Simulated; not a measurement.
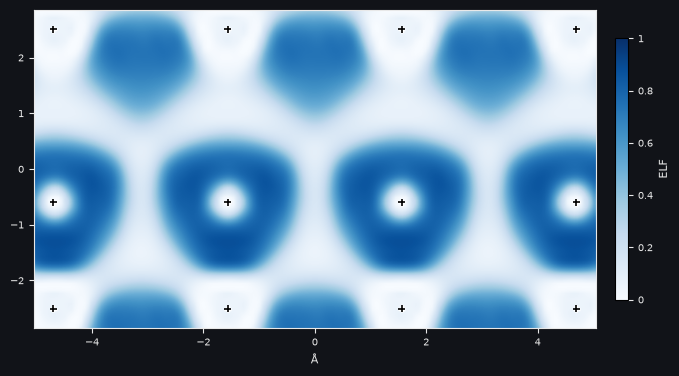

The ELF on a plane through atoms (crosses mark nuclei in the plane).

These are results of DFT PBE, scalar-relativistic, plane waves, PAW, not measurements.

Candidates:
A. InP, a = 5.96 Å, b = 5.96 Å, c = 5.96 Å, α = 90.00°, β = 90.00°, γ = 90.00°. Space group F-43m; a cell that goes back to a database of computed crystals (as listed there, or changed since), not necessarily the ambient phase.
B. AlN, a = 3.13 Å, b = 3.13 Å, c = 5.02 Å, α = 90.00°, β = 90.00°, γ = 120.00°. Space group P6₃mc.

Question: Which candidate gave the map?

Answer: Candidate B: AlN on the (010) plane of the conventional cell, which holds Al and N. Al–N (1.91 Å): the ELF peaks at about 0.90 in the valence shell of N, 0.7 Å from its nucleus, and is about 0.85 at the midpoint.

Wall time of the runs: PBE single point (4 atoms), 3.8 s on 4 threads of Arm Neoverse N1; PBE cell relaxation (2 atoms), 18 s on 8 threads of AMD EPYC (Zen 3). This isn't a like-for-like benchmark. The hosts were shared with other jobs. The program was a development build.
